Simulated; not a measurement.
Given this structure:

```
In Sb
1.0
     7.04145    0.00000    0.00000
     0.00000    7.04145    0.00000
     0.00000    0.00000    7.04145
In Sb
4 4
Direct
  0.00000 0.00000 0.00000
  0.00000 0.50000 0.50000
  0.50000 0.00000 0.50000
  0.50000 0.50000 0.00000
  0.25000 0.25000 0.25000
  0.25000 0.75000 0.75000
  0.75000 0.25000 0.75000
  0.75000 0.75000 0.25000
```

### Say what kind of structure these coordinates give.

Chemical formula InSb. It is face-centred cubic, space group F-43m (No. 216). Its structure type: zinc blende (sphalerite type). In the cell are 4 In, 4 Sb, which makes 4 formula units. Each In atom has four Sb in a tetrahedral arrangement at 3.05 Å around it. The neighbours of Sb are four In in a tetrahedral arrangement at 3.05 Å. The bonds build a three-dimensional framework.

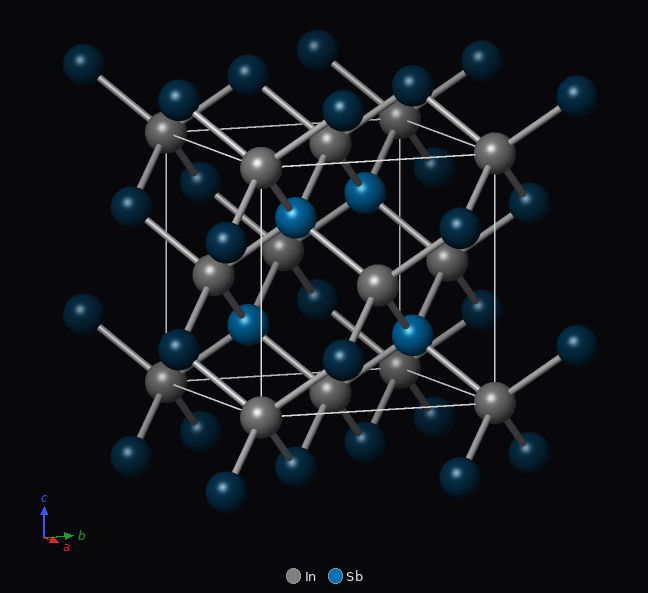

View slightly off an axis, drawn as a ball-and-stick model. One conventional unit cell is outlined, and atoms on its boundary appear in each equivalent place. Bonded atoms from the next cells complete the picture, in fainter colours. Colours: indium grey, antimony blue.

The model was built from a structure as deposited in the Crystallography Open Database. The cell was then strained or its atoms displaced on purpose. A calculation with the program used it as input.

At this level of theory the cell isn't at rest (stretched, at -6 GPa), so its distances can differ from those at equilibrium, the more so the softer the solid.

The PBEsol single point behind this (2 atoms in its input) took 15 s (wall time) on 2 threads of AMD EPYC 7R43 (Zen 3), with a peak memory of 0.6 GiB. Command: `dft run input.yaml --threads 2 --pin off --max-ram 5120MiB --backend cpu --events-out ev --progress --plain --runs-dir out`. The host was shared, so the time is rough. The program was a development build.
